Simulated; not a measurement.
**Two runs on AgNO₃**

System: AgNO₃ (5 atoms in the cell).
Method of run 1: DFT, r2SCAN, plane waves, PAW, no spin polarisation.

The structure derives from an entry of the Crystallography Open Database. The geometry comes from this level: r2scan-rvv10 (a point of a series of strains). Text and figures count atoms from 1; the logs count them from 0 in places.

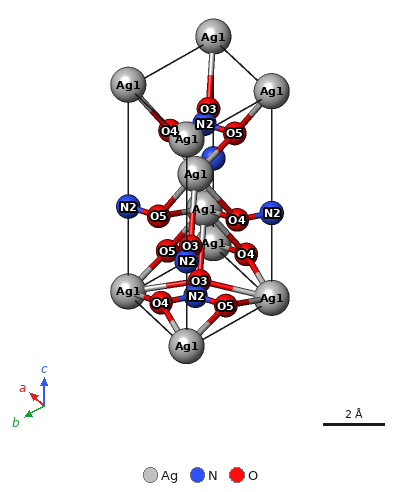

The input geometry (ball-and-stick view of the cell 3 times as large as that of the calculation, set on its symmetry axes, seen at an oblique angle; atoms are numbered from 1 in the order of the input). An atom can appear more than once, as a periodic image.

### Input, run 1
```yaml
crystal:
  lattice:
    - [2.3870065944, 1.3781388998, 2.5049514038]
    - [-2.3870065944, 1.3781388998, 2.5049514038]
    - [0.0, -2.7562777996, 2.5049514038]
  atoms:
    - { symbol: Ag, position: [0.0127700156, 0.0127700156, 0.0127700156] }
    - { symbol: "N", position: [0.4233844954, 0.4233844954, 0.4233844954] }
    - { symbol: O, position: [0.5714677567, 0.1195099758, 0.5714677567] }
    - { symbol: O, position: [0.5714677567, 0.5714677567, 0.1195099758] }
    - { symbol: O, position: [0.1195099758, 0.5714677567, 0.5714677567] }
kpoints:
  mp_grid: { grid: [6, 6, 6] }
  band_path:
    path:
      - [0.0, 0.0, 0.0]
      - [0.5, 0.5, 0.5]
      - [0.6315449718, 0.3684550282, 0.5]
      - [0.5, -0.3684550282, 0.3684550282]
      - [0.5, 0.0, 0.0]
      - [0.4342275141, -0.4342275141, 0.0]
      - [0.5657724859, 0.0, 0.4342275141]
      - [0.5, 0.0, 0.5]
      - [0.5263089944, 0.4736910056, 0.5]
      - [0.0, 0.0, 0.5]
    npoints: 1
hamiltonian:
  xc: r2scan
scf:
  occupations: { method: fixed }
  n_extra_bands: 5
output:
  forces: true
  stress: true
  eigenvalues: true
```

Command:
```bash
dft run input.yaml --threads 4 --pin off --max-ram 4608MiB --backend cpu --events-out ev --progress --plain --runs-dir out
```

Hardware: 4 threads of Arm Neoverse V1, 24 GiB of memory available, shared host.

### Output, shortened to warnings, some set-up lines, iterations and results (run 1)
```
Basis set: ecut = 500 eV, 1251 PW (Γ), exchange–correlation on 120×120×120 points (64 copies of the dense FFT grid, shifted against one another)
Symmetry: 6 space group operations
k-points: 32 of 216 (time reversal used)
Initial density: superposition of atomic densities (neutral atoms: chi_scale 0, normalization atom), corrected by the library's trained network
[...]
SCF iter   1: F=—  HF=-9687.529617 eV  |F-HF|=—  |Δ(HF+E_count)|=         —  Δρ=1.33e-2  dr2=5.54e-2  dr2_τ=5.25e-1  ethr=1.77e-3  ⟨swp⟩=4.2  Hψ=3060  notcnv=0  defer=96
SCF iter   2: F=—  HF=-9687.590837 eV  |F-HF|=—  |Δ(HF+E_count)|=   6.12e-2  Δρ=6.36e-3  dr2=6.12e-3  dr2_τ=2.54e-3  ethr=1.32e-4  ⟨swp⟩=2.7  Hψ=1718  notcnv=0  defer=96
SCF iter   3: F=—  HF=-9687.590556 eV  |F-HF|=—  |Δ(HF+E_count)|=   2.81e-4  Δρ=2.59e-3  dr2=1.27e-3  dr2_τ=1.71e-4  ethr=1.46e-5  ⟨swp⟩=2.0  Hψ=864  notcnv=0  defer=96
SCF iter   4: F=—  HF=-9687.590527 eV  |F-HF|=—  |Δ(HF+E_count)|=   2.91e-5  Δρ=2.78e-4  dr2=1.79e-5  dr2_τ=5.58e-6  ethr=3.02e-6  ⟨swp⟩=2.5  Hψ=1314  notcnv=0  defer=96
SCF iter   5: F=—  HF=-9687.590542 eV  |F-HF|=—  |Δ(HF+E_count)|=   1.47e-5  Δρ=8.88e-5  dr2=2.70e-6  dr2_τ=3.51e-7  ethr=4.26e-8  ⟨swp⟩=2.5  Hψ=1144  notcnv=0  defer=32
SCF iter   6: F=—  HF=-9687.590543 eV  |F-HF|=—  |Δ(HF+E_count)|=   1.23e-6  Δρ=1.67e-5  dr2=1.19e-7  dr2_τ=1.44e-8  ethr=6.43e-9  ⟨swp⟩=2.7  Hψ=1417  notcnv=0  defer=32
SCF iter   7: F=-9687.590543 eV  HF=-9687.590543 eV  |F-HF|=3.43e-8  |Δ(HF+E_count)|=   2.73e-8  Δρ=1.13e-5  dr2=4.45e-8  dr2_τ=7.23e-9  ethr=2.38e-10  ⟨swp⟩=10.0  Hψ=3618  …
SCF 1 converged in 7 iterations: F = -9687.590543 eV  dr2 = 4.45e-8
NSCF: frozen V_eff on 10 k-points
SCF converged after 7 iterations
Free energy (F): -9687.590543 eV
Harris-Foulkes:  -9687.590543 eV  (|F-HF|=3.43e-8)
Internal energy: -9687.590543 eV  (E = F + TS)
E sigma→0 (E₀):  -9687.590543 eV
Fermi energy:    9.427139 eV
--- Per-component energies (eV) ---
  E_band       = -395.892973
  E_kinetic    = 1194.830275
  E_local      = -3841.105141  (includes V_loc(G=0)·N_el)
  E_nonlocal   = 275.998269
  E_hartree    = 1577.045382
  E_xc         = -453.611445
  E_vxc        = -659.279340  (∫ρ·V_xc dr)
  E_paw        = -4536.079312  (= ΣΔE_a)
  E_vpaw       = -565.065087  (= ΣTr[D̂ρ^β])
  E_aug_tail   = 0.003006  (compensation charges beyond the density's cutoff)
  E_vtau       = 44.630135  (kinetic-family band-sum trace: ∫τ·v_τ [+ j·A + Jᵃ·Aᵃ] dr)
  E_ewald      = -3904.036880
  E_core_change = -0.634698  (= ΣΔE_core)
  E_smearing   = -0.000000  (= −TS)
  E_closure    = 0.000000  (closes the sum)
  Σ components = -9687.590543   (vs F -9687.590543, Δ=0.00e0)
--- Forces (eV/Å), atoms counted from 1 ---
  atom   1  Ag     0.00000000    -0.00000000    -0.00091954
  atom   2  N      0.00000000    -0.00000000    -0.00308658
  atom   3  O     -0.07412766     0.04279763     0.00135159
  atom   4  O      0.00000000    -0.08559525     0.00135159
  atom   5  O      0.07412766     0.04279763     0.00135159
  max |Σ_I F_I| component: 4.87e-5 eV/Å
--- Stress (GPa, compression-positive) ---
       20.407526       0.000000      -0.000000
        0.000000      20.407526      -0.000000
        0.000000      -0.000000      12.097331
  P = ⅓ Tr σ = 17.6375 GPa (176.375 kbar)
```

For run 2 the input was changed thus:
```diff
-  xc: r2scan
+  xc: pbe
-  occupations: { method: fixed }
+  occupations: { method: fermi_dirac, width: 0.02 }
```

Predict how the results change.

The total energies belong to different methods, so their difference says nothing on which is more stable or more accurate. The gap on the mesh goes from 1.30 to 0.90 eV. The pressure goes from 17.64 to 23.90 GPa. The largest force goes from 0.086 to 0.452 eV/Å. The functional changes from r2SCAN to PBE. The number of SCF iterations is the same. The default cutoff goes from 500 to 420 eV with the change. The plane waves at Γ go from 1251 to 957.

### Output, shortened to warnings, some set-up lines, iterations and results (run 2)
```
Basis set: ecut = 420 eV, 957 PW (Γ), exchange–correlation on 50×50×50 points (8 copies of the dense FFT grid, shifted against one another)
Symmetry: 6 space group operations
k-points: 32 of 216 (time reversal used)
Initial density: superposition of atomic densities (neutral atoms: chi_scale 0, normalization atom), corrected by the library's trained network
[...]
SCF iter   1: F=—  HF=-9669.744787 eV  |F-HF|=—  |Δ(HF+E_count)|=         —  Δρ=5.89e-3  dr2=5.82e-3  ethr=1.77e-3  ⟨swp⟩=6.6  Hψ=3636  notcnv=0
SCF iter   2: F=—  HF=-9669.745810 eV  |F-HF|=—  |Δ(HF+E_count)|=   1.02e-3  Δρ=2.99e-3  dr2=1.79e-3  ethr=1.39e-5  ⟨swp⟩=2.0  Hψ=1438  notcnv=0  defer=29
SCF iter   3: F=—  HF=-9669.746146 eV  |F-HF|=—  |Δ(HF+E_count)|=   3.36e-4  Δρ=3.78e-4  dr2=6.75e-5  ethr=4.27e-6  ⟨swp⟩=2.0  Hψ=1361  notcnv=0  defer=29
SCF iter   4: F=—  HF=-9669.746120 eV  |F-HF|=—  |Δ(HF+E_count)|=   2.62e-5  Δρ=1.32e-4  dr2=1.10e-5  ethr=1.61e-7  ⟨swp⟩=2.8  Hψ=1482  notcnv=0  defer=29
SCF iter   5: F=—  HF=-9669.746124 eV  |F-HF|=—  |Δ(HF+E_count)|=   4.62e-6  Δρ=4.12e-5  dr2=8.57e-7  ethr=2.63e-8  ⟨swp⟩=2.0  Hψ=1216  notcnv=0  defer=29
SCF iter   6: F=—  HF=-9669.746124 eV  |F-HF|=—  |Δ(HF+E_count)|=   1.97e-7  Δρ=1.72e-5  dr2=1.11e-7  ethr=2.38e-10  ⟨swp⟩=8.3  Hψ=3808  notcnv=0
SCF iter   7: F=-9669.746124 eV  HF=-9669.746124 eV  |F-HF|=1.13e-9  |Δ(HF+E_count)|=   1.11e-8  Δρ=4.57e-6  dr2=9.01e-9  ethr=2.38e-10  ⟨swp⟩=4.0  Hψ=2771  notcnv=0
SCF 1 converged in 7 iterations: F = -9669.746124 eV  dr2 = 9.01e-9
NSCF: frozen V_eff on 10 k-points
SCF converged after 7 iterations
Free energy (F): -9669.746124 eV
Harris-Foulkes:  -9669.746124 eV  (|F-HF|=1.13e-9)
Internal energy: -9669.746124 eV  (E = F + TS)
E sigma→0 (E₀):  -9669.746124 eV
Fermi energy:    10.304694 eV
--- Per-component energies (eV) ---
  E_band       = -355.482756
  E_kinetic    = 1192.476192
  E_local      = -3836.717565  (includes V_loc(G=0)·N_el)
  E_nonlocal   = 276.430351
  E_hartree    = 1573.045265
  E_xc         = -462.741348
  E_vxc        = -589.019210  (∫ρ·V_xc dr)
  E_paw        = -4508.209719  (= ΣΔE_a)
  E_vpaw       = -544.749004  (= ΣTr[D̂ρ^β])
  E_aug_tail   = 0.007579  (compensation charges beyond the density's cutoff)
  E_ewald      = -3904.036880
  E_smearing   = -0.000000  (= −TS)
  E_closure    = -0.000000  (closes the sum)
  Σ components = -9669.746124   (vs F -9669.746124, Δ=0.00e0)
--- Forces (eV/Å), atoms counted from 1 ---
  atom   1  Ag     0.00000000    -0.00000000     0.00300474
  atom   2  N      0.00000000    -0.00000000     0.04700838
  atom   3  O      0.39112902    -0.22581844    -0.01666634
  atom   4  O      0.00000000     0.45163689    -0.01666634
  atom   5  O     -0.39112902    -0.22581844    -0.01666634
  max |Σ_I F_I| component: 1.41e-5 eV/Å
--- Stress (GPa, compression-positive) ---
       27.700767       0.000000       0.000000
        0.000000      27.700767      -0.000000
       -0.000000      -0.000000      16.294931
  P = ⅓ Tr σ = 23.8988 GPa (238.988 kbar)
```

### The two runs side by side

| quantity | run 1 | run 2 |
| --- | --- | --- |
| outcome | converged | converged |
| free energy per atom (eV) | −1937.5181 | −1933.9492 |
| gap on the mesh (eV) | 1.30 | 0.90 |
| pressure (GPa) | 17.64 | 23.90 |
| largest force (eV/Å) | 0.086 | 0.452 |
| SCF iterations | 7 | 7 |
| irreducible k-points | 32 | 32 |
| plane waves at Γ | 1251 | 957 |
| wall time (shared host) | 3.6 s | 1.8 s |

For run 1: The cell is under a pressure of 17.6 GPa at this level, so it is not at its equilibrium volume. For run 2: The cell is under a pressure of 24 GPa at this level, so it is not at its equilibrium volume.
